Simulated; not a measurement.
**Single-point calculation, with input and output: Zr15TaO32 (charge +1) (part 2 of 2)**

The same run, continued: Zr15TaO32 (defect cell, 48 atoms in the cell, total charge +1); DFT PBE, scalar-relativistic, plane waves, PAW, spin-polarised; cutoff 420 eV, 2×2×1 k-mesh, Gaussian smearing of 0.05 eV, collinear spins. The structure derives from a Materials Project entry.

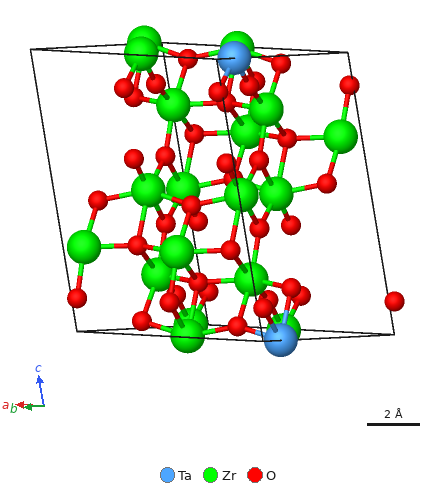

Fig. 1: The structure (ball-and-stick view of the cell of the calculation, seen at an oblique angle). An atom can appear more than once, as a periodic image.

**Output, continued**
```
  k-point 0 ↑: bands = ["-61.0314", "-40.8963", "-40.7691", "-40.7135", "-40.6614", "-40.5763", "-40.5584", "-40.5486", "-40.4345", "-40.3783", "-40.3626", "-40.3380", "-40.3310", "-40.3181", "-40.3106", "-40.2888", "-27.6105", "-27.5543", "-27.5437", "-19.2736", "-19.2523", "-19.2112", "-19.2044", "-19.1425", "-19.1094", "-19.1018", "-19.0494", "-19.0432", "-19.0384", "-18.9822", "-18.9309", "-18.9028", "-18.8905", "-18.8853", "-18.8517", "-18.8305", "-18.8234", "-18.8183", "-18.8111", "-18.7896",
      "-18.7674", "-18.7545", "-18.7406", "-18.7250", "-18.7114", "-18.6970", "-18.6616", "-18.6266", "-18.6027", "-18.5891", "-18.5680", "-18.5585", "-18.5434", "-18.4844", "-18.4799", "-18.4560", "-18.4402", "-18.4191", "-18.4089", "-18.3933", "-18.3872", "-18.3829", "-18.3639", "-18.3502", "-10.6109", "-10.2465", "-10.1475", "-9.9727", "-9.9285", "-9.8887", "-9.7187", "-9.6251", "-9.5731", "-9.5098", "-9.4593", "-9.4247", "-9.3568", "-9.3304", "-9.2335", "-9.1772",
      "-9.1410", "-9.0484", "-9.0437", "-9.0233", "-8.9554", "-8.9143", "-8.5865", "-8.5691", "-8.5432", "-8.4761", "-8.3823", "-8.3728", "-8.3043", "-8.2519", "-8.2404", "-8.2079", "2.0151", "2.2405", "2.3803", "2.4257", "2.4787", "2.6422", "2.6865", "2.7649", "2.8088", "2.8384", "2.8794", "2.8912", "2.9679", "3.0128", "3.0743", "3.0827", "3.1243", "3.1432", "3.1886", "3.2183", "3.2543", "3.3669", "3.4089", "3.4870",
      "3.4982", "3.5097", "3.5378", "3.5854", "3.6585", "3.7236", "3.7438", "3.8093", "3.8677", "3.9104", "3.9549", "4.0227", "4.0837", "4.1129", "4.2471", "4.3562", "4.4026", "4.4282", "4.4619", "4.4979", "4.5561", "4.6112", "4.6519", "4.6687", "4.7071", "4.7941", "4.8193", "4.8257", "4.8494", "4.9020", "4.9414", "4.9882", "5.0207", "5.0554", "5.0703", "5.1197", "5.1848", "5.2107", "5.2206", "5.2869",
      "5.3241", "5.3432", "5.3892", "5.4161", "5.4202", "5.4758", "5.4874", "5.5253", "5.5651", "5.5735", "5.6088", "5.6436", "5.6610", "5.6641", "5.6816", "5.7275", "5.7556", "5.7781", "5.8444", "5.9091", "5.9552", "5.9790", "6.0421", "6.0909", "6.1043", "6.1230", "6.2243", "6.2414", "6.2461", "6.4283", "6.4605", "6.5031", "10.3697", "10.6533", "10.8261", "11.0076", "11.0629", "11.1119", "11.1529", "11.2551",
      "11.3636", "11.3999", "11.4710", "11.5771", "11.6014", "11.7052", "11.7438", "11.7703", "11.8057", "11.8662", "11.9191", "11.9717", "12.0026", "12.0365", "12.0836", "12.0977", "12.1165", "12.1496", "12.1818", "12.3979", "12.4975", "12.6212", "12.6821", "12.7051", "12.7725", "12.7929", "12.9161", "12.9763", "13.0755", "13.0886", "13.1675", "13.2053", "13.2940", "13.3372", "13.3976", "13.4392", "13.4411", "13.5095", "13.5284", "13.5371",
      "13.7060"]
  k-point 1 ↑: bands = ["-61.0314", "-40.8963", "-40.7690", "-40.7135", "-40.6614", "-40.5763", "-40.5584", "-40.5486", "-40.4345", "-40.3781", "-40.3624", "-40.3377", "-40.3314", "-40.3206", "-40.3087", "-40.2885", "-27.6105", "-27.5543", "-27.5437", "-19.2731", "-19.2535", "-19.2113", "-19.2033", "-19.1365", "-19.1094", "-19.1016", "-19.0711", "-19.0373", "-19.0133", "-18.9803", "-18.9299", "-18.9224", "-18.9137", "-18.8805", "-18.8454", "-18.8383", "-18.8333", "-18.8190", "-18.7989", "-18.7956",
      "-18.7657", "-18.7606", "-18.7317", "-18.7251", "-18.6971", "-18.6941", "-18.6515", "-18.6212", "-18.5999", "-18.5825", "-18.5693", "-18.5565", "-18.5431", "-18.4852", "-18.4808", "-18.4576", "-18.4337", "-18.4190", "-18.4099", "-18.3984", "-18.3907", "-18.3839", "-18.3788", "-18.3521", "-10.5728", "-10.2307", "-10.1572", "-9.9997", "-9.9408", "-9.8838", "-9.6866", "-9.6455", "-9.5880", "-9.5097", "-9.4627", "-9.4376", "-9.3547", "-9.3271", "-9.2206", "-9.1618",
      "-9.1551", "-9.0816", "-9.0383", "-9.0199", "-8.9696", "-8.9190", "-8.5915", "-8.5678", "-8.5417", "-8.4761", "-8.3769", "-8.3669", "-8.3024", "-8.2505", "-8.2190", "-8.2069", "2.0116", "2.2395", "2.3144", "2.4368", "2.5116", "2.6019", "2.6772", "2.7627", "2.7856", "2.7976", "2.8664", "2.9137", "2.9979", "3.0704", "3.0815", "3.1048", "3.1622", "3.1713", "3.1830", "3.2192", "3.2979", "3.3403", "3.3841", "3.4556",
      "3.4999", "3.5652", "3.6005", "3.6510", "3.6975", "3.7355", "3.7469", "3.7744", "3.8132", "3.8800", "3.9815", "4.0090", "4.0934", "4.2181", "4.2304", "4.3080", "4.3685", "4.3921", "4.4409", "4.4856", "4.5280", "4.5959", "4.6507", "4.6919", "4.7265", "4.7576", "4.7601", "4.7750", "4.8416", "4.8777", "4.8905", "4.9428", "5.0152", "5.0343", "5.0690", "5.0949", "5.1663", "5.1778", "5.2220", "5.2770",
      "5.3081", "5.3590", "5.3917", "5.4098", "5.4665", "5.5066", "5.5126", "5.5512", "5.5752", "5.6203", "5.6565", "5.6739", "5.6778", "5.7514", "5.7732", "5.8035", "5.8470", "5.8771", "5.9134", "5.9275", "5.9408", "5.9509", "5.9866", "6.0229", "6.0296", "6.1001", "6.1063", "6.1333", "6.2495", "6.3165", "6.4565", "6.5027", "10.2843", "10.6982", "10.8536", "10.9295", "11.1819", "11.2120", "11.2526", "11.3022",
      "11.4089", "11.4729", "11.5119", "11.5518", "11.5904", "11.6496", "11.7068", "11.7633", "11.7902", "11.8549", "11.9467", "11.9630", "11.9929", "12.0066", "12.0742", "12.1039", "12.1504", "12.2139", "12.2429", "12.3952", "12.4982", "12.5142", "12.6337", "12.6457", "12.8071", "12.8465", "12.9418", "13.0020", "13.0642", "13.1023", "13.1208", "13.1409", "13.2087", "13.3355", "13.4340", "13.4731", "13.4913", "13.5317", "13.5801", "13.6188",
      "13.7509"]
  k-point 2 ↑: bands = ["-61.0314", "-40.8963", "-40.7690", "-40.7135", "-40.6615", "-40.5762", "-40.5584", "-40.5486", "-40.4345", "-40.3782", "-40.3618", "-40.3389", "-40.3310", "-40.3180", "-40.3107", "-40.2886", "-27.6105", "-27.5543", "-27.5436", "-19.2223", "-19.2173", "-19.2072", "-19.1982", "-19.1371", "-19.1093", "-19.1047", "-19.0599", "-19.0045", "-18.9903", "-18.9648", "-18.9530", "-18.9301", "-18.9146", "-18.8741", "-18.8549", "-18.8503", "-18.8224", "-18.8055", "-18.7898", "-18.7627",
      "-18.7499", "-18.7450", "-18.7288", "-18.7206", "-18.7005", "-18.6895", "-18.6683", "-18.6619", "-18.6326", "-18.6173", "-18.5938", "-18.5723", "-18.5655", "-18.5435", "-18.4691", "-18.4624", "-18.4460", "-18.4339", "-18.4171", "-18.4078", "-18.4043", "-18.3823", "-18.3707", "-18.3525", "-10.4036", "-10.0218", "-9.9656", "-9.8407", "-9.8174", "-9.7854", "-9.7481", "-9.6452", "-9.6089", "-9.5822", "-9.5583", "-9.5322", "-9.2858", "-9.2792", "-9.2605", "-9.2248",
      "-9.1813", "-9.0614", "-9.0535", "-8.9406", "-8.9070", "-8.8472", "-8.7697", "-8.7478", "-8.7409", "-8.5755", "-8.5108", "-8.4304", "-8.3055", "-8.2526", "-8.2416", "-8.2200", "2.0940", "2.1018", "2.2375", "2.3642", "2.4990", "2.5124", "2.6050", "2.7645", "2.8069", "2.8383", "2.8537", "2.8835", "2.9416", "2.9932", "3.0076", "3.0131", "3.0393", "3.0866", "3.1065", "3.1740", "3.2363", "3.2578", "3.3645", "3.4018",
      "3.4605", "3.5034", "3.5920", "3.6600", "3.7449", "3.7549", "3.8622", "3.9045", "3.9929", "4.0252", "4.1212", "4.1782", "4.1902", "4.2500", "4.2716", "4.3113", "4.3774", "4.4663", "4.4889", "4.4927", "4.5242", "4.5596", "4.6536", "4.6802", "4.7151", "4.7505", "4.7620", "4.8098", "4.8738", "4.9396", "4.9482", "4.9783", "5.0107", "5.0796", "5.1135", "5.1554", "5.1944", "5.2336", "5.2628", "5.2988",
      "5.3264", "5.3739", "5.4115", "5.4226", "5.4903", "5.5115", "5.5432", "5.5990", "5.6074", "5.6437", "5.6649", "5.6871", "5.6962", "5.7476", "5.7717", "5.7979", "5.8187", "5.8659", "5.9203", "5.9483", "5.9627", "5.9744", "6.0563", "6.0951", "6.1557", "6.1768", "6.2242", "6.2694", "6.3664", "6.3798", "6.5509", "6.5592", "10.6768", "10.7018", "10.7303", "11.0472", "11.1242", "11.2077", "11.3461", "11.3764",
      "11.4037", "11.4256", "11.4856", "11.5286", "11.5823", "11.6588", "11.6799", "11.7224", "11.7420", "11.8114", "11.8651", "11.8788", "11.9414", "11.9668", "12.0425", "12.0882", "12.1412", "12.2463", "12.2520", "12.2880", "12.3624", "12.3847", "12.4547", "12.5327", "12.6049", "12.6591", "12.6679", "12.7116", "12.7357", "12.8416", "12.8525", "12.9156", "12.9734", "13.0468", "13.1393", "13.1579", "13.2152", "13.2551", "13.3018", "13.3129",
      "13.3722"]
  k-point 3 ↓: bands = ["-61.0314", "-40.8963", "-40.7690", "-40.7135", "-40.6615", "-40.5763", "-40.5583", "-40.5486", "-40.4345", "-40.3781", "-40.3615", "-40.3381", "-40.3319", "-40.3206", "-40.3089", "-40.2882", "-27.6105", "-27.5543", "-27.5436", "-19.2223", "-19.2221", "-19.2129", "-19.1966", "-19.1192", "-19.1110", "-19.0991", "-19.0538", "-19.0065", "-18.9868", "-18.9773", "-18.9527", "-18.9405", "-18.9141", "-18.8868", "-18.8835", "-18.8379", "-18.8130", "-18.8103", "-18.7894", "-18.7689",
      "-18.7528", "-18.7257", "-18.7226", "-18.7082", "-18.6986", "-18.6829", "-18.6648", "-18.6410", "-18.6396", "-18.6132", "-18.6033", "-18.5854", "-18.5657", "-18.5450", "-18.4687", "-18.4640", "-18.4441", "-18.4322", "-18.4132", "-18.4025", "-18.3994", "-18.3863", "-18.3831", "-18.3627", "-10.3720", "-9.9834", "-9.9334", "-9.8838", "-9.8229", "-9.7949", "-9.7525", "-9.7058", "-9.6024", "-9.5667", "-9.5421", "-9.5138", "-9.3206", "-9.2793", "-9.2575", "-9.2348",
      "-9.1961", "-9.0665", "-9.0574", "-8.9325", "-8.8958", "-8.8539", "-8.7792", "-8.7749", "-8.7342", "-8.5746", "-8.5118", "-8.4214", "-8.2989", "-8.2505", "-8.2228", "-8.2076", "2.0886", "2.1061", "2.2527", "2.2954", "2.5172", "2.5325", "2.5996", "2.7163", "2.8065", "2.8146", "2.8383", "2.8746", "2.9014", "2.9467", "2.9812", "3.0301", "3.1003", "3.1682", "3.2166", "3.2279", "3.2383", "3.2782", "3.3723", "3.4294",
      "3.4718", "3.5237", "3.6533", "3.6775", "3.6934", "3.7458", "3.8257", "3.8860", "3.9842", "4.0195", "4.0540", "4.0990", "4.1661", "4.2113", "4.2379", "4.3129", "4.3719", "4.4293", "4.4539", "4.5270", "4.5975", "4.6359", "4.6648", "4.7147", "4.7324", "4.7670", "4.8027", "4.8192", "4.8634", "4.8963", "4.9332", "4.9767", "5.0320", "5.0684", "5.0863", "5.1232", "5.1725", "5.2437", "5.2564", "5.2902",
      "5.3230", "5.3568", "5.4067", "5.4273", "5.4473", "5.5050", "5.5386", "5.5538", "5.5982", "5.6176", "5.6610", "5.7102", "5.7278", "5.7505", "5.7935", "5.8615", "5.8877", "5.9256", "5.9529", "5.9766", "6.0128", "6.0370", "6.0706", "6.0822", "6.0939", "6.1498", "6.1832", "6.2203", "6.3727", "6.3845", "6.4656", "6.4752", "10.6605", "10.6963", "10.7255", "11.0373", "11.2126", "11.2846", "11.3298", "11.3624",
      "11.3933", "11.4167", "11.4635", "11.5084", "11.5482", "11.6137", "11.7031", "11.7369", "11.7739", "11.7949", "11.8746", "11.9101", "11.9496", "11.9773", "12.0301", "12.0613", "12.1396", "12.2241", "12.2449", "12.2742", "12.3931", "12.4125", "12.4610", "12.5440", "12.5924", "12.6042", "12.6781", "12.7196", "12.7663", "12.8316", "12.8483", "12.8622", "12.9821", "13.0354", "13.0954", "13.1327", "13.1760", "13.2091", "13.3687", "13.3806",
      "13.5776"]
--- Löwdin populations: 48 sites ---
  site symbol       q [e]    m [muB]
     0     Ta     11.2341    -0.0000
     1     Zr     10.5160     0.0000
     2     Zr     10.5006    -0.0000
     3     Zr     10.5125     0.0000
     4     Zr     10.4944    -0.0000
     5     Zr     10.5444    -0.0000
     6     Zr     10.5303    -0.0000
     7     Zr     10.5449     0.0000
     8     Zr     10.5260    -0.0000
     9     Zr     10.5319    -0.0000
    10     Zr     10.5401     0.0000
    11     Zr     10.5267    -0.0000
    12     Zr     10.5179    -0.0000
    13     Zr     10.5172    -0.0000
    14     Zr     10.5186     0.0000
    15     Zr     10.5177    -0.0000
    16      O      6.6791     0.0000
    17      O      6.6719     0.0000
    18      O      6.6783    -0.0000
    19      O      6.6856    -0.0000
    20      O      6.6782    -0.0000
    21      O      6.6840     0.0000
    22      O      6.6831    -0.0000
    23      O      6.6838     0.0000
    24      O      6.6115     0.0000
    25      O      6.5995     0.0000
    26      O      6.6070     0.0000
    27      O      6.6009    -0.0000
    28      O      6.7041    -0.0000
    29      O      6.6952     0.0000
    30      O      6.7039     0.0000
    31      O      6.7048     0.0000
    32      O      6.7104    -0.0000
    33      O      6.7095    -0.0000
    34      O      6.6953     0.0000
    35      O      6.7013     0.0000
    36      O      6.6017     0.0000
    37      O      6.6030     0.0000
    38      O      6.6028    -0.0000
    39      O      6.5967     0.0000
    40      O      6.6793     0.0000
    41      O      6.6836    -0.0000
    42      O      6.6793    -0.0000
    43      O      6.6822    -0.0000
    44      O      6.6705     0.0000
    45      O      6.6745    -0.0000
    46      O      6.6690     0.0000
    47      O      6.6723    -0.0000
  spilling = 0.004230 (of n_electrons = 384.000000)
--- Bader charges: 48 sites ---
  site symbol  charge [e]  shift [e]    m [muB]
     0     Ta      2.9091     0.0054     0.0000
     1     Zr      2.5984     0.0011     0.0000
     2     Zr      2.6049     0.0010     0.0000
     3     Zr      2.6026     0.0010     0.0000
     4     Zr      2.6046     0.0010     0.0000
     5     Zr      2.5751     0.0016     0.0000
     6     Zr      2.5853     0.0014     0.0000
     7     Zr      2.5733     0.0017     0.0000
     8     Zr      2.5845     0.0014     0.0000
     9     Zr      2.5783     0.0015     0.0000
    10     Zr      2.5767     0.0016     0.0000
    11     Zr      2.5827     0.0014     0.0000
    12     Zr      2.5994     0.0011     0.0000
    13     Zr      2.6004     0.0012     0.0000
    14     Zr      2.5980     0.0011     0.0000
    15     Zr      2.5921     0.0013     0.0000
    16      O     -1.2947     0.0005     0.0000
    17      O     -1.2889     0.0007     0.0000
    18      O     -1.2962     0.0005     0.0000
    19      O     -1.2852     0.0004     0.0000
    20      O     -1.2854     0.0003     0.0000
    21      O     -1.2589     0.0010     0.0000
    22      O     -1.2889     0.0003     0.0000
    23      O     -1.2586     0.0010     0.0000
    24      O     -1.1738     0.0026     0.0000
    25      O     -1.2051     0.0018     0.0000
    26      O     -1.2106     0.0018     0.0000
    27      O     -1.2058     0.0018     0.0000
    28      O     -1.3171     0.0000     0.0000
    29      O     -1.3282     0.0001     0.0000
    30      O     -1.3304     0.0000     0.0000
    31      O     -1.3312     0.0000     0.0000
    32      O     -1.3332     0.0000     0.0000
    33      O     -1.3331     0.0000     0.0000
    34      O     -1.3253     0.0001     0.0000
    35      O     -1.3308     0.0000     0.0000
    36      O     -1.2050     0.0018     0.0000
    37      O     -1.2066     0.0018     0.0000
    38      O     -1.2078     0.0018     0.0000
    39      O     -1.2029     0.0018     0.0000
    40      O     -1.2843     0.0004     0.0000
    41      O     -1.2901     0.0003     0.0000
    42      O     -1.2852     0.0004     0.0000
    43      O     -1.2897     0.0003     0.0000
    44      O     -1.2446     0.0016     0.0000
    45      O     -1.2919     0.0005     0.0000
    46      O     -1.2868     0.0006     0.0000
    47      O     -1.2895     0.0005     0.0000
  estimated error of the sums over rays = 5.1e-4 e
```

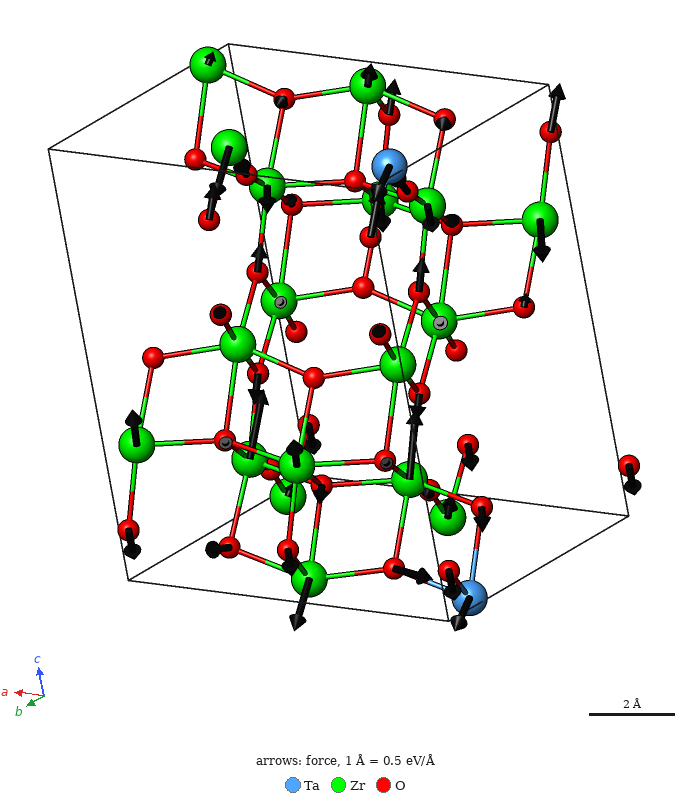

Fig. 2: Forces on the atoms as black arrows (ball-and-stick view of the cell of the calculation, seen at an oblique angle); the smallest are left out. The largest act on Zr12 (0.85 eV/Å); Zr10 (0.84 eV/Å); Zr3 (0.75 eV/Å); O25 (0.70 eV/Å), among others. Atoms are counted from 1 in the order of the input and aren't labelled in the picture. The geometry is not a stationary point of this energy.

Cost: the run behind this (48 atoms in its input) took 2.9 min of wall time on 4 threads of Arm Neoverse V2, with a peak memory of 3.6 GiB. Command: `dft run input.yaml --threads 4 --pin off --max-ram 10240MiB --backend cpu --events-out ev --progress --plain --runs-dir out`. The host was shared, so the time is rough. The program was a development build.
